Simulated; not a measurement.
System: Ge, space group P6_3/mmc (No. 194).

Structure:
```yaml
crystal:
  lattice:
    - [4.05816, 0.00000, 0.00000]
    - [-2.02908, 3.51447, 0.00000]
    - [0.00000, 0.00000, 6.69253]
  atoms:
    - { symbol: Ge, position: [0.66667, 0.33333, 0.06279] }
    - { symbol: Ge, position: [0.33333, 0.66667, 0.56279] }
    - { symbol: Ge, position: [0.66667, 0.33333, 0.43721] }
    - { symbol: Ge, position: [0.33333, 0.66667, 0.93721] }
```

How it was computed, with an electronic-structure code: elements put in turn on all sites of one element of the given relaxed cell, each crystal relaxed again keeping its symmetry; energy over elements is per atom, over the elements' standard states; plane waves with PAW datasets, Γ-centred k mesh; energies extrapolated to zero smearing. Level: PBE, no spin polarisation.

```
    setting   value
wave cutoff  420 eV
```

Predict the formation energies of the crystals made by putting other elements on the sites of Ge. The cases: As; Zr; Ir; Mn.

The lowest is As, at 0.16 eV/atom; the next, Mn, is 0.26 eV/atom higher.

```csv
element in place of Ge,formation energy (eV/atom),volume per atom (Å³)
As,0.16,26.94
Zr,1.54,31.74
Ir,1.07,21.70
Mn,0.42,11.32
```

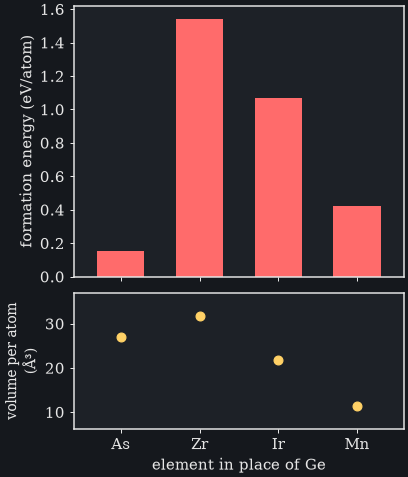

Limits of the calculation: no spin polarisation, a magnetic state may lie lower; structure snapped to symmetry.

Cost: 5 timed runs behind this (PBE cell relaxation; inputs of 4 atoms) took 22 to 56 s of wall time each (median 48 s), on one thread of Arm Neoverse V2. Launch command: `dft run input.yaml --threads 1 --pin off --max-ram 2560MiB --backend cpu --events-out ev --progress --plain --runs-dir out`. The hosts were shared, so the times are rough. The program was a development build.
